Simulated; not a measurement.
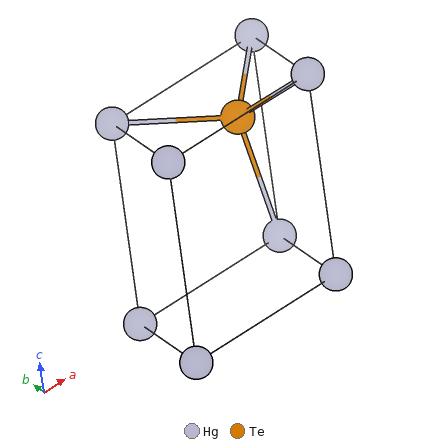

System: HgTe, space group F-43m (No. 216). The picture shows the cell.

Structure:
```xyz
2
Lattice="0.0000 3.2235 3.2235 3.2235 0.0000 3.2235 3.2235 3.2235 0.0000" Properties=species:S:1:pos:R:3 pbc="T T T"
Hg    0.0000    0.0000    0.0000
Te    4.8353    4.8353    4.8353
```

Calculation: biaxial strain in the xy plane and strain along z of a crystal, fractional coordinates fixed, by plane-wave density functional theory with PAW datasets, free energies less that of the undisturbed cell. Level: PBEsol, no spin polarisation.

wave cutoff 420 eV; k mesh 14×14×14; occupations Gaussian; smearing width 0.15 eV; k shift (0, 0, 0) (mesh steps); start as given.

What does the calculation give for the map of the energy change over strain zz and strain xx = yy? The grid: strain zz −0.08, −0.04, 0, 0.04, 0.08 ; strain xx = yy −0.08, −0.04, 0, 0.04, 0.08.

At the origin a neighbouring grid point lies 2 meV/atom lower, so the given structure isn't at the minimum of this landscape. The energy change is least, −2 meV/atom, at strain zz of 0.04 and strain xx = yy of 0, and largest, 471 meV/atom, at strain zz of −0.08 and strain xx = yy of −0.08. Near the origin the softest direction lies along strain zz, turned by about 25° so that strain xx = yy takes the opposite sign; the curvature across the valley is 13.4 times that along it.

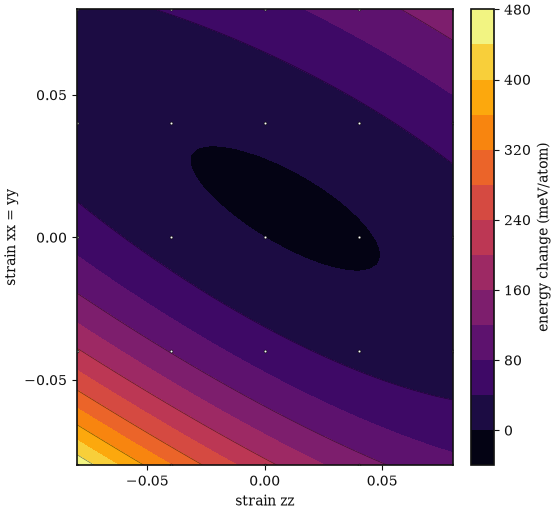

Limits of the calculation: reference crystal is not relaxed.

Time and hardware: 25 of the runs behind this (PBEsol single point; inputs of 2 atoms) took 7.3 to 41 s of wall time each (median 22 s), on one thread of Intel Xeon at 2.5 GHz (Skylake/Cascade Lake) or Intel Xeon at 2.7 GHz. Launch command: `dft run input.yaml --threads 1 --pin off --max-ram 2560MiB --backend cpu --events-out ev --progress --plain --runs-dir out`. The hosts were shared, and the program was a development build.
